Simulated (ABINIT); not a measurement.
## Geometry relaxation of MoN$_{2}$ (part 1 of 4)

- system: MoN$_{2}$ (P4/mbm, 6 atoms in the cell)
- method: Kohn-Sham DFT of a periodic cell, LDA, JTH PAW LDA v2.0, no spin polarisation (ABINIT 10.8.3)

The structure derives from a Materials Project entry.

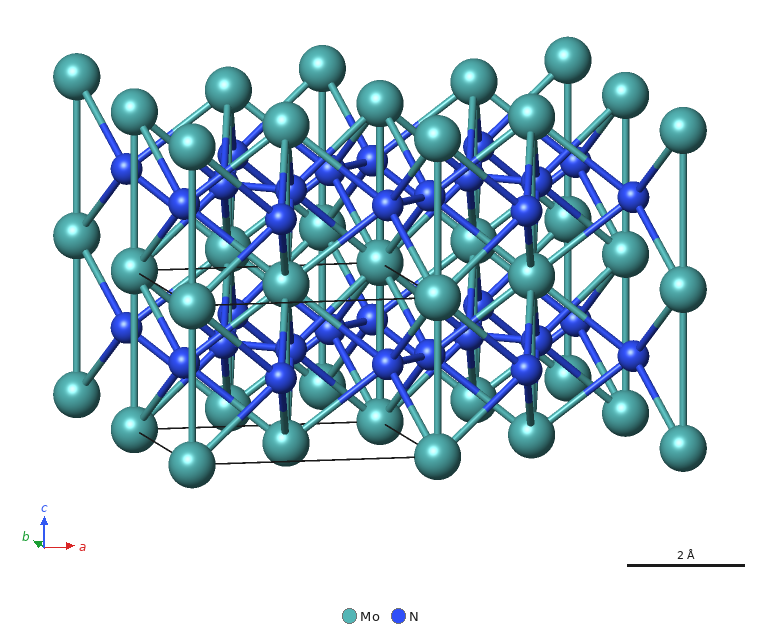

*The structure as given in the input (ball-and-stick view of the cell of the calculation, repeated 2 × 2 × 2, seen slightly off an axis). An atom can appear more than once, as a periodic image.*

Near neighbours in the periodic cell (some may lie outside the picture): Mo has 2 Mo at 2.77 Å and 8 N at 2.24 Å; N has 4 Mo at 2.24 Å and 1 N at 1.37 Å.

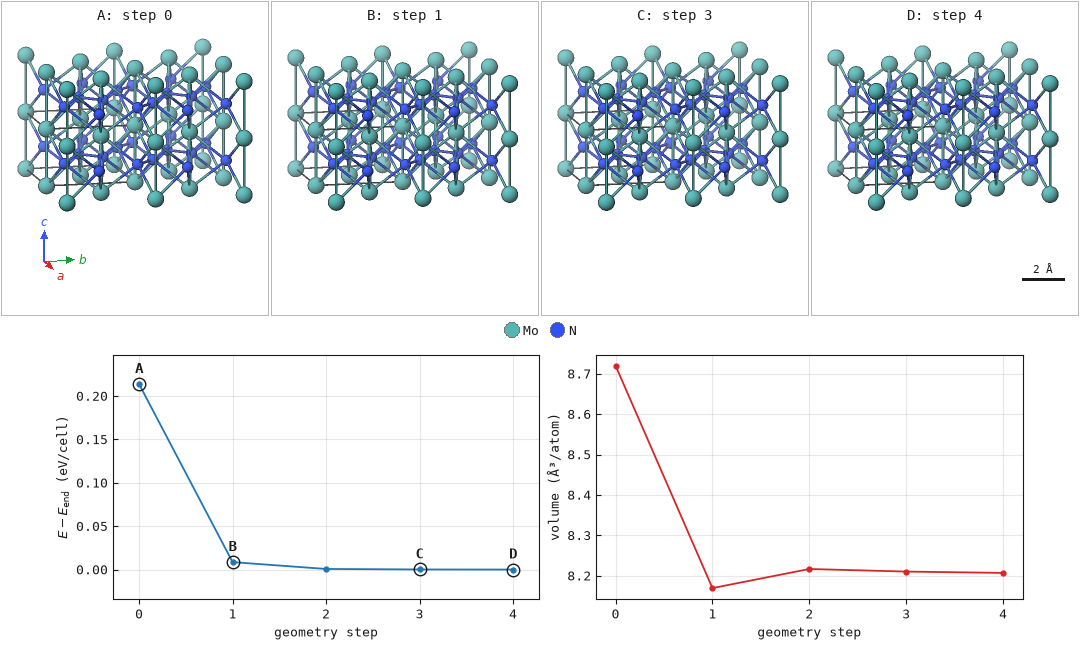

*Frames of the relaxation (ball-and-stick view of the cell of the calculation, repeated 2 × 2 × 2, seen slightly off an axis) above the curves, on which the letters mark them (steps are counted from 0).*

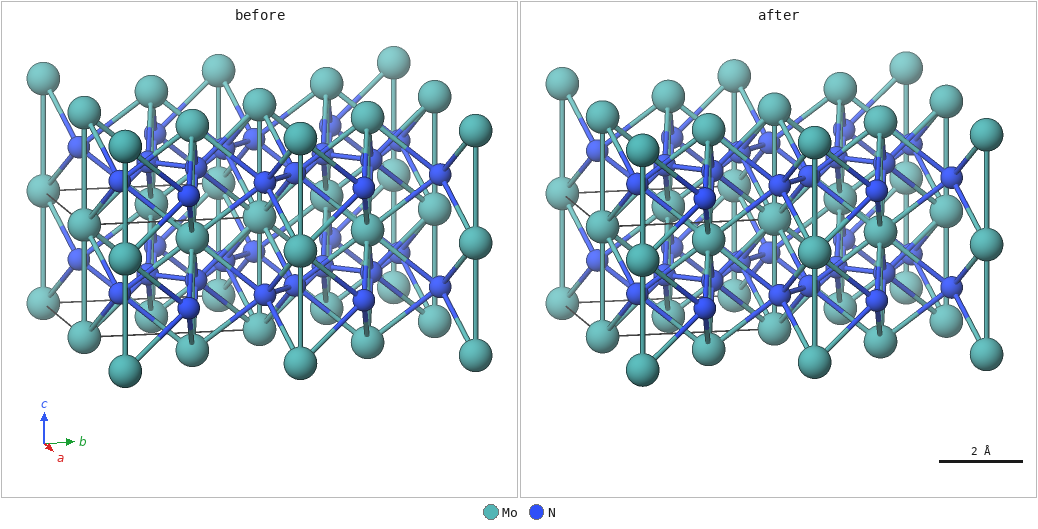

*Before (left) and after (right) the relaxation, at one scale (ball-and-stick view of the cell of the calculation, repeated 2 × 2 × 2, seen slightly off an axis).*

The energy falls by 0.214 eV per cell of the calculation in 4 geometry steps. The largest force component goes from 0.16 to 0.00026 eV/Å. The largest moves relative to the cell, 0.004 Å, are those of N3, N4, N5 and N6. Mo stays in place. Cell: a = b 4.348 → 4.267 Å (−1.9 %), c 2.767 → 2.705 Å (−2.3 %). Volume −5.9 %. Among the contacts that change: Mo1–Mo1 2.767 → 2.705 Å, Mo1–N3 2.236 → 2.190 Å, N3–N4 1.373 → 1.356 Å. The space group stays P4/mbm (No. 127). (Atoms are counted from 1 in the order of the input.)

The input that produced these results follows, with the program's output.

Input file:
```
# Pseudopotentials
pp_dirpath "./"
pseudos "Mo.LDA_PW-JTH.xml, N.LDA_PW-JTH.xml"

# Structure
acell 4.348053 4.348053 2.76746 Angstrom
rprim
     1.0000000000     0.0000000000     0.0000000000
     0.0000000000     1.0000000000     0.0000000000
     0.0000000000     0.0000000000     1.0000000000
ntypat 2
znucl 42 7
natom 6
typat 1 1 2 2 2 2
xred
     0.0000000000     0.0000000000     0.0000000000
     0.5000000000     0.5000000000     0.0000000000
     0.6116470000     0.8883530000     0.5000000000
     0.3883530000     0.1116470000     0.5000000000
     0.1116470000     0.6116470000     0.5000000000
     0.8883530000     0.3883530000     0.5000000000
chkprim 0
chksymtnons 0
tolsym 1.0e-6

# Plane-wave basis
ecut 26.0
pawecutdg 48.0
pawovlp -1

# k points
kptopt 1
ngkpt 5 5 8
nshiftk 1
shiftk 0.0 0.0 0.0

# Exchange and correlation
ixc 7

# Bands and occupations
nband 29
occopt 3
tsmear 0.05 eV

# SCF cycle
nstep 100
tolvrs 1.0e-9

# Output
iomode 3
prtwf 0
prtden 0
prteig 0
prtebands 0
enunit 2

# Relaxation
ionmov 2
ntime 60
tolmxf 0.0005
optcell 2
dilatmx 1.08
ecutsm 0.5
```

Launched with:
```bash
mpirun --bind-to none -np 4 abinit run.abi > log 2>&1
```

Output:
```
.Version 10.8.3 of ABINIT
 Symmetries : space group P4/m b m (#127); Bravais tP (primitive tetrag.)
================================================================================
 Values of the parameters that define the memory need of the present run
     intxc =       0    ionmov =       2      iscf =      17    lmnmax =      18
     lnmax =       6     mgfft =      45  mpssoang =       3    mqgrid =    3001
     natom =       6  nloc_mem =       2    nspden =       1   nspinor =       1
    nsppol =       1      nsym =      16    n1xccc =       1    ntypat =       2
    occopt =       3   xclevel =       1
       mpw =        2833          nfft =       54675          nkpt =          30
Pmy_natom=         2
 PAW method is used; the additional fine FFT grid is defined by:
   mgfftf=        60    nfftf =    129600
================================================================================
================================================================================

--------------------------------------------------------------------------------
------------- Echo of variables that govern the present computation ------------
--------------------------------------------------------------------------------
 -outvars: echo values of preprocessed input variables --------
            acell      8.2166293509E+00  8.2166293509E+00  5.2297414644E+00 Bohr
              amu      9.59400000E+01  1.40067400E+01
          chkprim           0
      chksymtnons           0
          dilatmx      1.08000000E+00
             ecut      2.60000000E+01 Hartree
           ecutsm      5.00000000E-01 Hartree
           enunit           2
           ionmov           2
              ixc           7
         kptrlatt        5    0    0      0    5    0      0    0    8
          kptrlen      4.10831468E+01
            natom           6
            nband          29
            ngfft          45      45      27
          ngfftdg          60      60      36
             nkpt          30
            nstep         100
             nsym          16
            ntime          60
           ntypat           2
           occopt           3
          optcell           2
        pawecutdg      4.80000000E+01 Hartree
          pawovlp     -1.0000000000E+00
           prtden           0
        prtebands           0
           prteig           0
            prtwf           0
          spgroup         127
           tolmxf      5.00000000E-04
           tolsym      1.00000000E-06
           tolvrs      1.00000000E-09
           tsmear      1.83746611E-03 Hartree
            typat      1  1  2  2  2  2
           useylm           1
           xangst      0.0000000000E+00  0.0000000000E+00  0.0000000000E+00
                       2.1740265000E+00  2.1740265000E+00  0.0000000000E+00
                       2.6594735733E+00  3.8626059267E+00  1.3837300000E+00
                       1.6885794267E+00  4.8544707329E-01  1.3837300000E+00
                       4.8544707329E-01  2.6594735733E+00  1.3837300000E+00
                       3.8626059267E+00  1.6885794267E+00  1.3837300000E+00
            xcart      0.0000000000E+00  0.0000000000E+00  0.0000000000E+00
                       4.1083146755E+00  4.1083146755E+00  0.0000000000E+00
                       5.0256766926E+00  7.2992673338E+00  2.6148707322E+00
                       3.1909526583E+00  9.1736201714E-01  2.6148707322E+00
                       9.1736201714E-01  5.0256766926E+00  2.6148707322E+00
                       7.2992673338E+00  3.1909526583E+00  2.6148707322E+00
             xred      0.0000000000E+00  0.0000000000E+00  0.0000000000E+00
                       5.0000000000E-01  5.0000000000E-01  0.0000000000E+00
                       6.1164700000E-01  8.8835300000E-01  5.0000000000E-01
                       3.8835300000E-01  1.1164700000E-01  5.0000000000E-01
                       1.1164700000E-01  6.1164700000E-01  5.0000000000E-01
                       8.8835300000E-01  3.8835300000E-01  5.0000000000E-01
            znucl       42.00000    7.00000

================================================================================

 chkinp: Checking input parameters for consistency.

================================================================================
== DATASET  1 ==================================================================

--- !DatasetInfo
iteration_state: {dtset: 1, }
dimensions: {natom: 6, nkpt: 30, mband: 29, nsppol: 1, nspinor: 1, nspden: 1, mpw: 2833, }
cutoff_energies: {ecut:  26.0, pawecutdg:  48.0, }
electrons: {nelect:   4.80000000E+01, charge:   0.00000000E+00, occopt:   3.00000000E+00, tsmear:   1.83746611E-03, }
meta: {optdriver: 0, ionmov: 2, optcell: 2, iscf: 17, paral_kgb: 0, }
...

 Exchange-correlation functional for the present dataset will be:
  LDA: Perdew-Wang 92 LSD fit to Ceperley-Alder data - ixc=7
  J.P.Perdew and Y.Wang, PRB 45, 13244 (1992)

 Real(R)+Recip(G) space primitive vectors, cartesian coordinates (Bohr,Bohr^-1):
 R(1)=  8.2166294  0.0000000  0.0000000  G(1)=  0.1217044  0.0000000  0.0000000
 R(2)=  0.0000000  8.2166294  0.0000000  G(2)=  0.0000000  0.1217044  0.0000000
 R(3)=  0.0000000  0.0000000  5.2297415  G(3)=  0.0000000  0.0000000  0.1912140
 Unit cell volume ucvol=  3.5307552E+02 bohr^3
 Angles (23,13,12)=  9.00000000E+01  9.00000000E+01  9.00000000E+01 degrees

 Coarse grid specifications (used for wave-functions):

 getcut: wavevector=  0.0000  0.0000  0.0000  ngfft=  45  45  27
         ecut(hartree)=     30.326   => boxcut(ratio)=   2.00548

 Fine grid specifications (used for densities):

 getcut: wavevector=  0.0000  0.0000  0.0000  ngfft=  60  60  36
         ecut(hartree)=     55.987   => boxcut(ratio)=   2.04368

--- Pseudopotential description ------------------------------------------------
- pspini: atom type   1  psp file is ./Mo.LDA_PW-JTH.xml
 Pseudopotential format is: paw10
 basis_size (lnmax)=  6 (lmn_size= 18), orbitals=   0   0   1   1   2   2
 Spheres core radius: rc_sph= 2.20740211
 Shapefunction is SIN type: shapef(r)=[sin(pi*r/rshp)/(pi*r/rshp)]**2
 Radius for shape functions =  1.91008465
 Compensation charge density is not taken into account in XC energy/potential

- pspini: atom type   2  psp file is ./N.LDA_PW-JTH.xml
 Pseudopotential format is: paw10
 basis_size (lnmax)=  4 (lmn_size=  8), orbitals=   0   0   1   1
 Spheres core radius: rc_sph= 1.20497474
 Shapefunction is SIN type: shapef(r)=[sin(pi*r/rshp)/(pi*r/rshp)]**2
 Radius for shape functions =  1.00243812
 Compensation charge density is not taken into account in XC energy/potential

   3.18934776E+03                                ecore*ucvol(ha*bohr**3)
--------------------------------------------------------------------------------

================================================================================

=== [ionmov= 2] Broyden-Fletcher-Goldfarb-Shanno method (forces)
================================================================================

--- Iteration: ( 1/60) Internal Cycle: (1/1)
--------------------------------------------------------------------------------

---SELF-CONSISTENT-FIELD CONVERGENCE--------------------------------------------

--- !BeginCycle
iteration_state: {dtset: 1, itime: 1, icycle: 1, }
solver: {iscf: 17, nstep: 100, nline: 4, wfoptalg: 10, }
tolerances: {tolvrs: 1.00E-09, }
...

     iter   Etot(hartree)      deltaE(h)  residm     nres2
 ETOT  1  -176.72630192156    -1.767E+02 1.075E+00 7.013E+01
 ETOT  2  -178.29886501355    -1.573E+00 8.510E-02 1.412E+01
 ETOT  3  -178.28953325069     9.332E-03 1.556E-02 2.288E+00
 ETOT  4  -178.29322654454    -3.693E-03 5.728E-03 4.802E+00
 ETOT  5  -178.28739431173     5.832E-03 5.847E-03 2.563E-01
 ETOT  6  -178.28731059157     8.372E-05 3.771E-03 1.335E-02
 ETOT  7  -178.28729821658     1.237E-05 1.373E-03 4.912E-03
 ETOT  8  -178.28729265285     5.564E-06 1.792E-03 7.235E-05
 ETOT  9  -178.28729269126    -3.840E-08 1.018E-03 2.298E-05
 ETOT 10  -178.28729267816     1.310E-08 8.704E-04 2.311E-06
 ETOT 11  -178.28729267705     1.115E-09 7.151E-04 3.666E-07
 ETOT 12  -178.28729267662     4.288E-10 6.447E-04 2.754E-08
 ETOT 13  -178.28729267660     1.677E-11 4.196E-04 4.553E-10

 At SCF step   13       nres2   =  4.55E-10 < tolvrs=  1.00E-09 =>converged.

 Cartesian components of stress tensor (hartree/bohr^3)
  sigma(1 1)=  6.88671499E-04  sigma(3 2)=  0.00000000E+00
  sigma(2 2)=  6.88671499E-04  sigma(3 1)=  0.00000000E+00
  sigma(3 3)=  7.73865573E-04  sigma(2 1)=  0.00000000E+00

--- !ResultsGS
iteration_state: {dtset: 1, itime: 1, icycle: 1, }
comment   : Summary of ground state results
lattice_vectors:
- [  8.2166294,   0.0000000,   0.0000000, ]
- [  0.0000000,   8.2166294,   0.0000000, ]
- [  0.0000000,   0.0000000,   5.2297415, ]
lattice_lengths: [   8.21663,    8.21663,    5.22974, ]
lattice_angles: [ 90.000,  90.000,  90.000, ] # degrees, (23, 13, 12)
lattice_volume:   3.5307552E+02
convergence: {deltae:  1.677E-11, res2:  4.553E-10, residm:  4.196E-04, diffor: null, }
etotal    :  -1.78287293E+02
entropy   :   0.00000000E+00
fermie    :   4.88808182E-01
cartesian_stress_tensor: # hartree/bohr^3
- [  6.88671499E-04,   0.00000000E+00,   0.00000000E+00, ]
- [  0.00000000E+00,   6.88671499E-04,   0.00000000E+00, ]
- [  0.00000000E+00,   0.00000000E+00,   7.73865573E-04, ]
pressure_GPa:  -2.1097E+01
xred      :
- [  0.0000E+00,   0.0000E+00,   0.0000E+00, Mo]
- [  5.0000E-01,   5.0000E-01,   0.0000E+00, Mo]
- [  6.1165E-01,   8.8835E-01,   5.0000E-01,  N]
- [  3.8835E-01,   1.1165E-01,   5.0000E-01,  N]
- [  1.1165E-01,   6.1165E-01,   5.0000E-01,  N]
- [  8.8835E-01,   3.8835E-01,   5.0000E-01,  N]
cartesian_forces: # hartree/bohr
- [  7.22801448E-20,  -7.22801448E-20,  -0.00000000E+00, ]
- [  7.22801448E-20,  -7.22801448E-20,  -0.00000000E+00, ]
- [ -3.07526500E-03,   3.07526500E-03,  -0.00000000E+00, ]
- [  3.07526500E-03,  -3.07526500E-03,  -0.00000000E+00, ]
- [ -3.07526500E-03,  -3.07526500E-03,  -0.00000000E+00, ]
- [  3.07526500E-03,   3.07526500E-03,  -0.00000000E+00, ]
force_length_stats: {min:   1.02219561E-19, max:   4.34908148E-03, mean:   2.89938765E-03, }
...

 Integrated electronic density in atomic spheres:
 ------------------------------------------------
 Atom  Sphere_radius  Integrated_density
    1        2.20740         11.22136516
    2        2.20740         11.22136516
    3        1.20497          2.57416593
    4        1.20497          2.57416593
    5        1.20497          2.57416593
    6        1.20497          2.57416593

---OUTPUT-----------------------------------------------------------------------
```

The LDA cell relaxation behind this (6 atoms in its input) took 1.9 min on 4 MPI ranks of Arm Neoverse V2. The host was shared with other jobs, which can slow a run.
